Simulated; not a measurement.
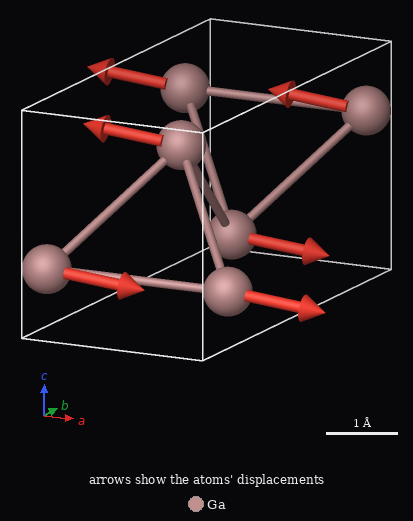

The lowest optical mode of solid Ga, space group C2/c (No. 15), at the zone centre. Displacements are drawn as red arrows; their common scale and sign are arbitrary. The picture is a ball-and-stick view of the conventional cell (2 times the calculation's cell), seen slightly off an axis. Lengths and directions refer to the drawn axes.

The calculation used an electronic-structure code, DFT PBEsol, scalar-relativistic, plane waves, PAW. Settings: plane-wave cutoff 420 eV; k-point mesh 16 × 16 × 12; occupations fermi dirac; smearing width 0.15 eV; no spin polarisation.

The frequencies depend somewhat on the k-mesh and the smearing.

Is the structure stable against all modes at this point?

Answer. Yes: this softest mode has a real frequency, and so have all others here. That speaks for this wave vector alone: the rest of the zone isn't judged here. This is the B_g mode at 1.41 THz, the lowest optical level, Raman-active by symmetry. All motion is roughly along a; atoms of one kind move against one another, with no net shift of their sublattice.

A run of the PBEsol phonon calculation behind this needed 2.4 min (wall time) on one thread of Intel Xeon 6975P-C (Granite Rapids), with a peak memory of 1.8 GiB. The host was shared, so the time is rough. The program was a development build.
